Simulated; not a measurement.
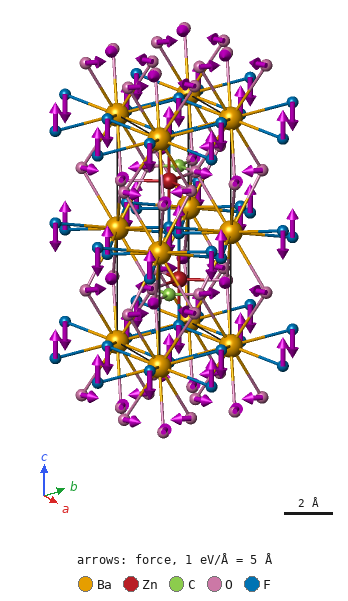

Starting geometry of a crystal of BaZnCO₃F₂ (set up in P6_3/m) with the computed forces as purple arrows. The picture is a ball-and-stick view of the cell of the calculation, seen slightly off an axis.

Level of theory: DFT, PBE, plane-wave PAW, default files, scalar-relativistic, frozen cores.

The input:
```yaml
crystal:
  lattice:
    - [4.8523, 0.0, 0.0]
    - [-2.42615, 4.2022150668, 0.0]
    - [0.0, 0.0, 9.854]
  atoms:
    - { symbol: Ba, position: [0.0, 0.0, 0.0] }
    - { symbol: Ba, position: [0.0, 0.0, 0.5] }
    - { symbol: Zn, position: [0.3333333333, 0.6666666667, 0.25] }
    - { symbol: Zn, position: [0.6666666667, 0.3333333333, 0.75] }
    - { symbol: C, position: [0.6666666667, 0.3333333333, 0.25] }
    - { symbol: C, position: [0.3333333333, 0.6666666667, 0.75] }
    - { symbol: O, position: [0.3759, 0.2711, 0.25] }
    - { symbol: O, position: [0.1048, 0.3759, 0.75] }
    - { symbol: O, position: [0.7289, 0.1048, 0.25] }
    - { symbol: O, position: [0.6241, 0.7289, 0.75] }
    - { symbol: O, position: [0.8952, 0.6241, 0.25] }
    - { symbol: O, position: [0.2711, 0.8952, 0.75] }
    - { symbol: F, position: [0.3333333333, 0.6666666667, 0.0472] }
    - { symbol: F, position: [0.6666666667, 0.3333333333, 0.5472] }
    - { symbol: F, position: [0.6666666667, 0.3333333333, 0.9528] }
    - { symbol: F, position: [0.3333333333, 0.6666666667, 0.4528] }
kpoints:
  mp_grid: { grid: [5, 5, 3] }
scf:
  occupations: { method: fermi_dirac, width: 0.02 }
hamiltonian:
  xc: pbe
  pseudopotentials: { kind: paw, frozen_core: stored }
output:
  forces: true
  stress: true
  populations: true
  efg: { quadrupole_moments_barn: { Ba: 0.236, Zn: 0.122, O: -0.02558 } }
relax:
  f_tol: 0.02
  max_steps: 60
```

Run as
```bash
dft run input.yaml --threads 1 --pin off --max-ram 3072MiB --backend cpu --events-out ev --progress --plain --runs-dir out
```

Q: Is this structure relaxed? If not, where do the atoms go?

A: It isn't relaxed: the largest force vector, on F atoms, is 0.25 eV/Å. The final displacements follow the starting forces only in part (cosine between the two patterns 0.80). The energy falls by 1.1 meV per atom in 3 geometry steps. Largest force component: 0.25 eV/Å at the start, 0.0079 eV/Å at the end. The largest moves, 0.032 Å, are those of F13, F14, F15 and F16. F15 goes along +c. By element the largest moves are F 0.032 Å, O 0.003 Å. Zn and C and Ba stay in place. The lattice vectors keep their values. Near-neighbour distances that change, for instance: Zn3–F13 1.998 → 2.030 Å, Ba1–F13 2.840 → 2.835 Å. The space group stays P6_3/m (No. 176). Cost: 22 s on 1 thread of Intel(R) Xeon(R) 6975P-C (Granite Rapids), with other jobs on the host, peak memory 0.57 GiB.
